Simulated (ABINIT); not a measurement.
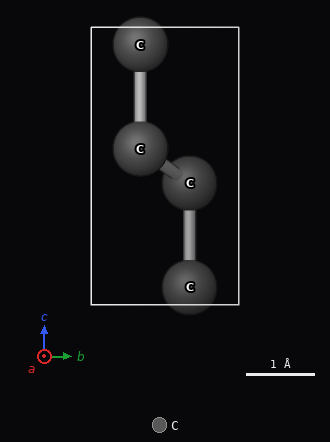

**Figure 1.** The starting structure (ball-and-stick view of the cell of the calculation, along the a axis). An atom can appear more than once, as a periodic image. Near neighbours in the periodic cell (some may lie outside the picture): C has 4 C at 1.54 Å.

# Run report: C, geometry relaxation (part 1 of 3)

The run: geometry relaxation of C (P6₃/mmc, 4 atoms in the cell). Method and program: Kohn-Sham DFT of a periodic cell, PBE, JTH PAW PBE v2.0, no spin polarisation (ABINIT 10.8.3).

The structure derives from an entry of the Crystallography Open Database.

**Log**
```
.Version 10.8.3 of ABINIT
 Symmetries : space group P6_3/m m c (#194); Bravais hP (primitive hexag.)
================================================================================
 Values of the parameters that define the memory need of the present run
     intxc =       0    ionmov =       2      iscf =      17    lmnmax =       8
     lnmax =       4     mgfft =      36  mpssoang =       2    mqgrid =    3001
     natom =       4  nloc_mem =       2    nspden =       1   nspinor =       1
    nsppol =       1      nsym =      24    n1xccc =       1    ntypat =       1
    occopt =       3   xclevel =       2
       mpw =         777          nfft =       20736          nkpt =          76
 PAW method is used; the additional fine FFT grid is defined by:
   mgfftf=        48    nfftf =     43200
================================================================================
================================================================================

--------------------------------------------------------------------------------
------------- Echo of variables that govern the present computation ------------
--------------------------------------------------------------------------------
 -outvars: echo values of preprocessed input variables --------
            acell      1.8897261259E+00  1.8897261259E+00  1.8897261259E+00 Bohr
              amu      1.20110000E+01
          chkprim           0
      chksymtnons           0
          dilatmx      1.08000000E+00
             ecut      1.90000000E+01 Hartree
           ecutsm      5.00000000E-01 Hartree
           enunit           1
           ionmov           2
                       outvar_i_n : Printing only first  50 k-points.
              ixc          11
                       outvar_i_n : Printing only first  50 k-points.
         kptrlatt       12    0    0      0   12    0      0    0    7
          kptrlen      5.44811822E+01
            natom           4
            nband          12
            ngfft          24      24      36
          ngfftdg          30      30      48
             nkpt          76
            nstep         100
             nsym          24
            ntime          60
           ntypat           1
                       prtocc : prtvol=0, do not print more k-points.
           occopt           3
          optcell           2
        pawecutdg      3.80000000E+01 Hartree
          pawovlp     -1.0000000000E+00
         pawxcdev           0
           prtden           0
        prtebands           0
           prteig           0
            prtwf           0
            rprim      2.5221000000E+00  0.0000000000E+00  0.0000000000E+00
                      -1.2610500000E+00  2.1842026709E+00  0.0000000000E+00
                       0.0000000000E+00  0.0000000000E+00  4.1186000000E+00
          spgroup         194
           tolmxf      2.00000000E-04
           tolsym      1.00000000E-06
           tolvrs      1.00000000E-09
           tsmear      1.83746611E-03 Hartree
            typat      1  1  1  1
           useylm           1
                       outvars : Printing only first  50 k-points.
           xangst      1.2610499996E+00  7.2806755623E-01  3.8611874981E+00
                      -4.1699364885E-10  1.4561351132E+00  1.8018874981E+00
                       1.2610499996E+00  7.2806755623E-01  2.3167124991E+00
                      -4.1699364885E-10  1.4561351132E+00  2.5741249914E-01
            xcart      2.3830391303E+00  1.3758482824E+00  7.2965868921E+00
                      -7.8800379257E-10  2.7516965663E+00  3.4050738811E+00
                       2.3830391303E+00  1.3758482824E+00  4.3779521358E+00
                      -7.8800379257E-10  2.7516965663E+00  4.8643912476E-01
             xred      6.6666666633E-01  3.3333333300E-01  9.3749999953E-01
                       3.3333333300E-01  6.6666666633E-01  4.3749999953E-01
                       6.6666666633E-01  3.3333333300E-01  5.6249999979E-01
                       3.3333333300E-01  6.6666666633E-01  6.2499999791E-02
            znucl        6.00000

================================================================================

 chkinp: Checking input parameters for consistency.

================================================================================
== DATASET  1 ==================================================================

--- !DatasetInfo
iteration_state: {dtset: 1, }
dimensions: {natom: 4, nkpt: 76, mband: 12, nsppol: 1, nspinor: 1, nspden: 1, mpw: 777, }
cutoff_energies: {ecut:  19.0, pawecutdg:  38.0, }
electrons: {nelect:   1.60000000E+01, charge:   0.00000000E+00, occopt:   3.00000000E+00, tsmear:   1.83746611E-03, }
meta: {optdriver: 0, ionmov: 2, optcell: 2, iscf: 17, paral_kgb: 0, }
...

 Exchange-correlation functional for the present dataset will be:
  GGA: Perdew-Burke-Ernzerhof functional - ixc=11
  J.P.Perdew, K.Burke, M.Ernzerhof, PRL 77, 3865 (1996)

 Real(R)+Recip(G) space primitive vectors, cartesian coordinates (Bohr,Bohr^-1):
 R(1)=  4.7660783  0.0000000  0.0000000  G(1)=  0.2098161  0.1211374  0.0000000
 R(2)= -2.3830391  4.1275449  0.0000000  G(2)=  0.0000000  0.2422748  0.0000000
 R(3)=  0.0000000  0.0000000  7.7830260  G(3)=  0.0000000  0.0000000  0.1284847
 Unit cell volume ucvol=  1.5310926E+02 bohr^3
 Angles (23,13,12)=  9.00000000E+01  9.00000000E+01  1.20000000E+02 degrees

 Coarse grid specifications (used for wave-functions):

 getcut: wavevector=  0.0000  0.0000  0.0000  ngfft=  24  24  36
         ecut(hartree)=     22.162   => boxcut(ratio)=   2.18267

 Fine grid specifications (used for densities):

 getcut: wavevector=  0.0000  0.0000  0.0000  ngfft=  30  30  48
         ecut(hartree)=     44.323   => boxcut(ratio)=   2.05784

--- Pseudopotential description ------------------------------------------------
- pspini: atom type   1  psp file is ./C.GGA_PBE-JTH.xml
 Pseudopotential format is: paw10
 basis_size (lnmax)=  4 (lmn_size=  8), orbitals=   0   0   1   1
 Spheres core radius: rc_sph= 1.50736703
 Shapefunction is SIN type: shapef(r)=[sin(pi*r/rshp)/(pi*r/rshp)]**2
 Radius for shape functions =  1.30052589
 Compensation charge density is not taken into account in XC energy/potential

   2.79953365E+02                                ecore*ucvol(ha*bohr**3)
--------------------------------------------------------------------------------

================================================================================

=== [ionmov= 2] Broyden-Fletcher-Goldfarb-Shanno method (forces)
================================================================================

--- Iteration: ( 1/60) Internal Cycle: (1/1)
--------------------------------------------------------------------------------

---SELF-CONSISTENT-FIELD CONVERGENCE--------------------------------------------

--- !BeginCycle
iteration_state: {dtset: 1, itime: 1, icycle: 1, }
solver: {iscf: 17, nstep: 100, nline: 4, wfoptalg: 10, }
tolerances: {tolvrs: 1.00E-09, }
...

     iter   Etot(hartree)      deltaE(h)  residm     nres2
 ETOT  1  -22.964726779130    -2.296E+01 1.240E-01 1.750E+01
 ETOT  2  -22.968805754306    -4.079E-03 3.499E-02 2.049E+00
 ETOT  3  -22.964915057123     3.891E-03 4.967E-03 3.560E-02
 ETOT  4  -22.965113199380    -1.981E-04 3.286E-02 2.283E-03
 ETOT  5  -22.965110404650     2.795E-06 9.441E-04 1.898E-04
 ETOT  6  -22.965111102670    -6.980E-07 4.689E-04 1.134E-06
 ETOT  7  -22.965111108152    -5.482E-09 3.656E-04 1.558E-07
 ETOT  8  -22.965111108078     7.332E-11 2.345E-04 3.101E-10

 At SCF step    8       nres2   =  3.10E-10 < tolvrs=  1.00E-09 =>converged.

 Cartesian components of stress tensor (hartree/bohr^3)
  sigma(1 1)=  1.92574994E-04  sigma(3 2)=  0.00000000E+00
  sigma(2 2)=  1.92574993E-04  sigma(3 1)=  0.00000000E+00
  sigma(3 3)= -6.49098167E-04  sigma(2 1)=  0.00000000E+00

--- !ResultsGS
iteration_state: {dtset: 1, itime: 1, icycle: 1, }
comment   : Summary of ground state results
lattice_vectors:
- [  4.7660783,   0.0000000,   0.0000000, ]
- [ -2.3830391,   4.1275449,   0.0000000, ]
- [  0.0000000,   0.0000000,   7.7830260, ]
lattice_lengths: [   4.76608,    4.76608,    7.78303, ]
lattice_angles: [ 90.000,  90.000, 120.000, ] # degrees, (23, 13, 12)
lattice_volume:   1.5310926E+02
convergence: {deltae:  7.332E-11, res2:  3.101E-10, residm:  2.345E-04, diffor: null, }
etotal    :  -2.29651111E+01
entropy   :   0.00000000E+00
fermie    :   4.65243081E-01
cartesian_stress_tensor: # hartree/bohr^3
- [  1.92574994E-04,   0.00000000E+00,   0.00000000E+00, ]
- [  0.00000000E+00,   1.92574993E-04,   0.00000000E+00, ]
- [  0.00000000E+00,   0.00000000E+00,  -6.49098167E-04, ]
pressure_GPa:   2.5885E+00
xred      :
- [  6.6667E-01,   3.3333E-01,   9.3750E-01,  C]
- [  3.3333E-01,   6.6667E-01,   4.3750E-01,  C]
- [  6.6667E-01,   3.3333E-01,   5.6250E-01,  C]
- [  3.3333E-01,   6.6667E-01,   6.2500E-02,  C]
cartesian_forces: # hartree/bohr
- [  1.24291276E-27,  -4.56652011E-28,  -5.29249034E-04, ]
- [ -2.25984138E-27,   1.04377602E-27,  -5.29249034E-04, ]
- [  4.51968277E-28,  -1.56566404E-27,   5.29249034E-04, ]
- [  5.64960346E-28,   9.78540023E-28,   5.29249034E-04, ]
force_length_stats: {min:   5.29249034E-04, max:   5.29249034E-04, mean:   5.29249034E-04, }
...

 Integrated electronic density in atomic spheres:
 ------------------------------------------------
 Atom  Sphere_radius  Integrated_density
    1        1.50737          2.65969399
    2        1.50737          2.65969399
    3        1.50737          2.65969399
    4        1.50737          2.65969399

---OUTPUT-----------------------------------------------------------------------

 Cartesian coordinates (xcart) [bohr]
  2.38303913028800E+00  1.37584828243712E+00  7.29658689214095E+00
 -7.88003792573305E-10  2.75169656626288E+00  3.40507388105905E+00
  2.38303913028800E+00  1.37584828243712E+00  4.37795213584095E+00
 -7.88003792573305E-10  2.75169656626288E+00  4.86439124759052E-01
 Reduced coordinates (xred)
  6.66666666333114E-01  3.33333332996900E-01  9.37499999532623E-01
  3.33333332999781E-01  6.66666666330233E-01  4.37499999532623E-01
  6.66666666333114E-01  3.33333332996900E-01  5.62499999791060E-01
  3.33333332999781E-01  6.66666666330233E-01  6.24999997910601E-02
 Cartesian forces (fcart) [Ha/bohr]; max,rms= 5.29249E-04 3.05562E-04 (free atoms)
  1.24291276078729E-27 -4.56652010827566E-28 -5.29249033733171E-04
 -2.25984138324962E-27  1.04377602474872E-27 -5.29249033733171E-04
  4.51968276649924E-28 -1.56566403712308E-27  5.29249033733171E-04
  5.64960345812404E-28  9.78540023201928E-28  5.29249033733171E-04
 Gradient of E wrt nuclear positions in reduced coordinates (gred)
 -5.92381949093965E-27  4.84676140167790E-27  4.11915900175031E-03
  1.07705808926175E-26 -9.69352280335579E-27  4.11915900175031E-03
 -2.15411617852351E-27  7.53940662483228E-27 -4.11915900175031E-03
 -2.69264522315439E-27 -2.69264522315439E-27 -4.11915900175031E-03
 Scale of Primitive Cell (acell) [bohr]
  1.88972612590778E+00  1.88972612590778E+00  1.88972612590778E+00
 Real space primitive translations (rprimd) [bohr]
  4.76607826215202E+00  0.00000000000000E+00  0.00000000000000E+00
 -2.38303913107601E+00  4.12754485147729E+00  0.00000000000000E+00
  0.00000000000000E+00  0.00000000000000E+00  7.78302602216379E+00
 Unitary Cell Volume (ucvol) [Bohr^3]=  1.53109258465712E+02
 Angles (23,13,12)= [degrees]
  9.00000000000000E+01  9.00000000000000E+01  1.19999999999827E+02
 Lengths [Bohr]
  4.76607826215202E+00  4.76607826217700E+00  7.78302602216379E+00
 Stress tensor in cartesian coordinates (strten) [Ha/bohr^3]
  1.92574993666348E-04  0.00000000000000E+00  0.00000000000000E+00
  0.00000000000000E+00  1.92574993496711E-04  0.00000000000000E+00
  0.00000000000000E+00  0.00000000000000E+00 -6.49098166948506E-04
 Total energy (etotal) [Ha]= -2.29651111080784E+01

--- Iteration: ( 2/60) Internal Cycle: (1/1)
--------------------------------------------------------------------------------

---SELF-CONSISTENT-FIELD CONVERGENCE--------------------------------------------

--- !BeginCycle
iteration_state: {dtset: 1, itime: 2, icycle: 1, }
solver: {iscf: 17, nstep: 100, nline: 4, wfoptalg: 10, }
tolerances: {tolvrs: 1.00E-09, }
...

     iter   Etot(hartree)      deltaE(h)  residm     nres2
 ETOT  1  -22.966694069597    -2.297E+01 3.483E+09 3.351E-01
 ETOT  2  -22.965937519671     7.565E-04 2.068E+04 3.035E-02
 ETOT  3  -22.965848704584     8.882E-05 7.032E+01 1.065E-03
 ETOT  4  -22.965848271622     4.330E-07 5.182E-02 8.220E-05
 ETOT  5  -22.965848475554    -2.039E-07 2.356E-04 3.829E-06
 ETOT  6  -22.965848482479    -6.925E-09 2.454E-04 1.778E-07
 ETOT  7  -22.965848483456    -9.767E-10 4.965E-05 2.896E-09
 ETOT  8  -22.965848483456    -4.654E-13 1.009E-04 4.541E-10

 At SCF step    8       nres2   =  4.54E-10 < tolvrs=  1.00E-09 =>converged.

 Cartesian components of stress tensor (hartree/bohr^3)
  sigma(1 1)= -4.93068231E-05  sigma(3 2)=  0.00000000E+00
  sigma(2 2)= -4.93068233E-05  sigma(3 1)=  0.00000000E+00
  sigma(3 3)=  2.10534021E-04  sigma(2 1)=  0.00000000E+00

--- !ResultsGS
iteration_state: {dtset: 1, itime: 2, icycle: 1, }
comment   : Summary of ground state results
lattice_vectors:
- [  4.7385434,   0.0000000,   0.0000000, ]
- [ -2.3692717,   4.1036990,   0.0000000, ]
- [  0.0000000,   0.0000000,   7.9345845, ]
lattice_lengths: [   4.73854,    4.73854,    7.93458, ]
lattice_angles: [ 90.000,  90.000, 120.000, ] # degrees, (23, 13, 12)
lattice_volume:   1.5429241E+02
convergence: {deltae: -4.654E-13, res2:  4.541E-10, residm:  1.009E-04, diffor: null, }
etotal    :  -2.29658485E+01
entropy   :   0.00000000E+00
fermie    :   4.29058243E-01
cartesian_stress_tensor: # hartree/bohr^3
- [ -4.93068231E-05,   0.00000000E+00,   0.00000000E+00, ]
- [  0.00000000E+00,  -4.93068233E-05,   0.00000000E+00, ]
- [  0.00000000E+00,   0.00000000E+00,   2.10534021E-04, ]
pressure_GPa:  -1.0976E+00
xred      :
- [  6.6667E-01,   3.3333E-01,   9.3743E-01,  C]
- [  3.3333E-01,   6.6667E-01,   4.3743E-01,  C]
- [  6.6667E-01,   3.3333E-01,   5.6257E-01,  C]
- [  3.3333E-01,   6.6667E-01,   6.2568E-02,  C]
cartesian_forces: # hartree/bohr
- [ -9.09189166E-28,   5.24920610E-28,  -7.31250575E-04, ]
- [ -4.54594583E-28,   7.87380915E-28,  -7.31250575E-04, ]
- [  1.81837833E-27,  -8.96831017E-44,   7.31250575E-04, ]
- [ -4.54594583E-28,  -1.31230152E-27,   7.31250575E-04, ]
force_length_stats: {min:   7.31250575E-04, max:   7.31250575E-04, mean:   7.31250575E-04, }
...

 Integrated electronic density in atomic spheres:
 ------------------------------------------------
 Atom  Sphere_radius  Integrated_density
    1        1.50737          2.65271699
    2        1.50737          2.65271699
    3        1.50737          2.65271699
    4        1.50737          2.65271699

---OUTPUT-----------------------------------------------------------------------

 Cartesian coordinates (xcart) [bohr]
  2.36927171793141E+00  1.36789966321234E+00  7.43813337236996E+00
 -7.83451477350651E-10  2.73579932780529E+00  3.47084114242358E+00
  2.36927171793141E+00  1.36789966321234E+00  4.46374331210289E+00
 -7.83451477350651E-10  2.73579932780529E+00  4.96451082156510E-01
 Reduced coordinates (xred)
  6.66666666333114E-01  3.33333332996900E-01  9.37431999113220E-01
  3.33333332999781E-01  6.66666666330233E-01  4.37431999113220E-01
  6.66666666333114E-01  3.33333332996900E-01  5.62568000210463E-01
  3.33333332999781E-01  6.66666666330233E-01  6.25680002104633E-02
 Cartesian forces (fcart) [Ha/bohr]; max,rms= 7.31251E-04 4.22188E-04 (free atoms)
 -9.09189166235412E-28  5.24920609866638E-28 -7.31250574512977E-04
 -4.54594583117706E-28  7.87380914799956E-28 -7.31250574512977E-04
  1.81837833247082E-27 -8.96831017167883E-44  7.31250574512977E-04
 -4.54594583117706E-28 -1.31230152466659E-27  7.31250574512977E-04
 Gradient of E wrt nuclear positions in reduced coordinates (gred)
  4.30823235704702E-27 -4.30823235704702E-27  5.80216944481833E-03
  2.15411617852351E-27 -4.30823235704702E-27  5.80216944481833E-03
 -8.61646471409404E-27  4.30823235704702E-27 -5.80216944481833E-03
  2.15411617852351E-27  4.30823235704702E-27 -5.80216944481833E-03
 Scale of Primitive Cell (acell) [bohr]
  4.73854343742973E+00  4.73854343745457E+00  7.93458445989277E+00
 Real space primitive translations (rprimd) [bohr]
  4.73854343742973E+00  0.00000000000000E+00  0.00000000000000E+00
 -2.36927171871486E+00  4.10369899377887E+00  0.00000000000000E+00
  0.00000000000000E+00  0.00000000000000E+00  7.93458445989277E+00
 Unitary Cell Volume (ucvol) [Bohr^3]=  1.54292405945013E+02
 Angles (23,13,12)= [degrees]
  9.00000000000000E+01  9.00000000000000E+01  1.19999999999827E+02
 Lengths [Bohr]
  4.73854343742973E+00  4.73854343745457E+00  7.93458445989277E+00
 Stress tensor in cartesian coordinates (strten) [Ha/bohr^3]
 -4.93068231497678E-05  0.00000000000000E+00  0.00000000000000E+00
  0.00000000000000E+00 -4.93068233134684E-05  0.00000000000000E+00
  0.00000000000000E+00  0.00000000000000E+00  2.10534020555521E-04
 Total energy (etotal) [Ha]= -2.29658484834561E+01

 Difference of energy with previous step (new-old):
           Absolute (Ha)=-7.37375E-04
           Relative     =-3.21080E-05

--- Iteration: ( 3/60) Internal Cycle: (1/1)
--------------------------------------------------------------------------------

---SELF-CONSISTENT-FIELD CONVERGENCE--------------------------------------------

--- !BeginCycle
iteration_state: {dtset: 1, itime: 3, icycle: 1, }
solver: {iscf: 17, nstep: 100, nline: 4, wfoptalg: 10, }
tolerances: {tolvrs: 1.00E-09, }
...
```

Launch command: `abinit run.abi > log 2>&1`.
